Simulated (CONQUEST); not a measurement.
## A series of single points on MoSi$_{2}$

System: MoSi$_{2}$ (I4/mmm, 6 atoms in the cell).
Method: Kohn-Sham DFT of a periodic cell, PBE, PseudoDojo NC PBE, no spin polarisation (CONQUEST 1.3).

The 7 runs differ only in the geometry, by an even scaling of the cell at fixed fractional positions. The structure derives from an entry of the Crystallography Open Database.

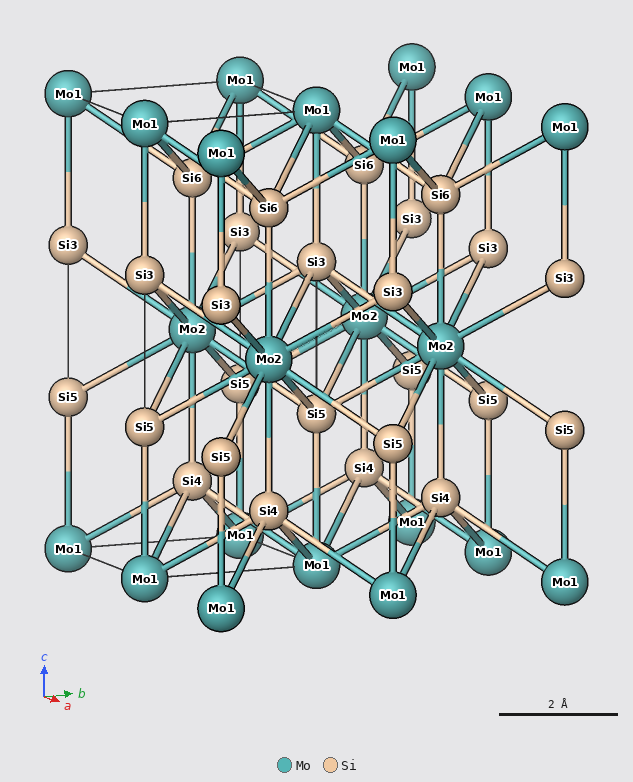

Figure 1. The structure of run 4 (ball-and-stick view of the cell of the calculation, repeated 2 × 2 × 1, seen slightly off an axis; atoms are numbered from 1 in the order of the input).

## Input of run 4
```
IO.Title Si2Mo
IO.Coordinates coords.dat
IO.FractionalAtomicCoords T
IO.Iprint 2
IO.Iprint_init 1
General.NumberOfSpecies 2
General.PseudopotentialType hamann
AtomMove.TypeOfRun static
AtomMove.FullStress T
Grid.PointsAlongX 32
Grid.PointsAlongY 32
Grid.PointsAlongZ 80
DM.SolutionMethod diagon
Diag.MPMesh T
Diag.GammaCentred T
Diag.MPMeshX 8
Diag.MPMeshY 8
Diag.MPMeshZ 4
Diag.kT 0.00183747
minE.SCTolerance 1e-6
SC.MaxIters 100
IO.AtomChargeOutput T
%block ChemicalSpeciesLabel
1 95.940 Mo
2 28.090 Si
%endblock
```

Command:
```bash
OMP_NUM_THREADS=1 Conquest
```

Lattice vectors (Å) and fractional positions of run 4:
```
   3.200000    0.000000    0.000000
   0.000000    3.200000    0.000000
   0.000000    0.000000    7.861000
Mo  0.000000  0.000000  0.000000
Mo  0.500000  0.500000  0.500000
Si  0.000000  0.000000  0.667000
Si  0.500000  0.500000  0.167000
Si  0.000000  0.000000  0.333000
Si  0.500000  0.500000  0.833000
```

Run 3 has the same physical settings and fractional positions; its lattice vectors (Å) are:
```
   3.178523    0.000000    0.000000
   0.000000    3.178523    0.000000
   0.000000    0.000000    7.808240
```

## Results, with one run withheld

| run | volume per atom (Å³) | free energy per atom, from the lowest run given (meV) | pressure (GPa) |
| --- | --- | --- | --- |
| 1 | 12.611 | 66.20 | 20.10 |
| 2 | 12.879 | 37.19 | 14.75 |
| 3 | 13.148 | ? | ? |
| 4 | 13.416 | 4.72 | 4.73 |
| 5 | 13.684 | 0.00 | 0.90 |
| 6 | 13.953 | 1.92 | −3.14 |
| 7 | 14.221 | 10.02 | −6.30 |

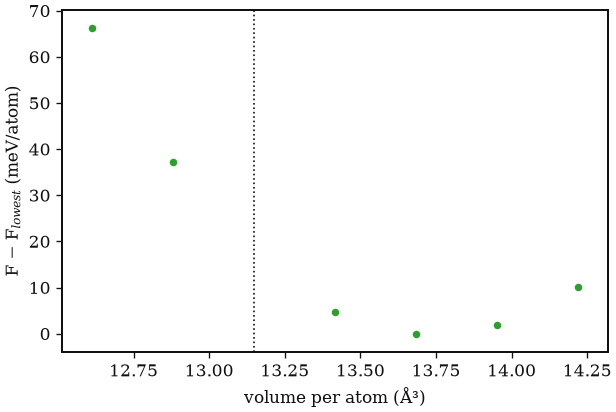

Figure 2. Free energy per atom of the runs given; the dotted line marks run 3.

Estimate the energy of run 3 from the others.

A cubic polynomial in V^(−2/3) (the Birch–Murnaghan form), fitted to the 6 runs given, misses them by at most 0.04 meV per atom. With x = V^(−2/3) − 0.17690 Å⁻², it reads F = 4.029 + 3269.5 x + 6.358e+05 x² − 7.4181e+05 x³ (meV per atom). At run 3 it gives 16.89 meV per atom, and the run itself gives 16.61. The slope of the fit gives a pressure −dF/dV of 9.59 GPa there, and the run prints 9.66 GPa. The two needn't agree exactly: the fit is approximate, and the printed stress is taken on a finite basis. The fit has its minimum at 13.737 Å³ per atom, where V d²F/dV² gives 202 GPa. Cell shape and fractional positions are held, so this is the stiffness under even scaling; the relaxed bulk modulus wasn't computed.

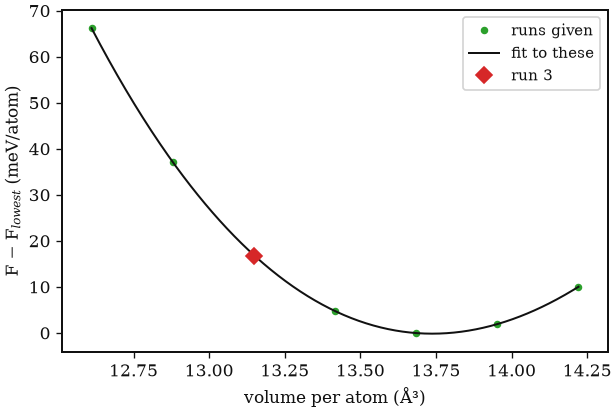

Figure 3. The fit and the withheld run.

## Some lines of the output (run 3)
```
[...]
          DFT Total Energy                 :      -157.312802038425673 Ha
          Free Energy (E-TS)               :      -157.539566004842072 Ha
          DFT Total Energy                 :      -157.526449851847730 Ha
          Free Energy (E-TS)               :      -157.535943418472016 Ha
          DFT Total Energy                 :      -157.535218863356761 Ha
          Free Energy (E-TS)               :      -157.535800067943399 Ha
          DFT Total Energy                 :      -157.535685969899447 Ha
          Free Energy (E-TS)               :      -157.535798827469876 Ha
          DFT Total Energy                 :      -157.535687217847538 Ha
          Free Energy (E-TS)               :      -157.535798796486858 Ha
          DFT Total Energy                 :      -157.535687193736777 Ha
      | Free Energy as E-TS      =      -157.535798796486858 Ha
      |* DFT total energy        =      -157.535687193736777 Ha
    force: Average pressure:      9.65796300 GPa
```

Notes: With a small basis of atomic orbitals these values can differ much from converged plane-wave results.

Timing: 7 timed runs behind this (PBE equation of state) needed 2 to 2.2 min of wall time each (median 2.1 min), on one thread of AMD EPYC 9B14 (Zen 4). The hosts were shared, so the times are rough.
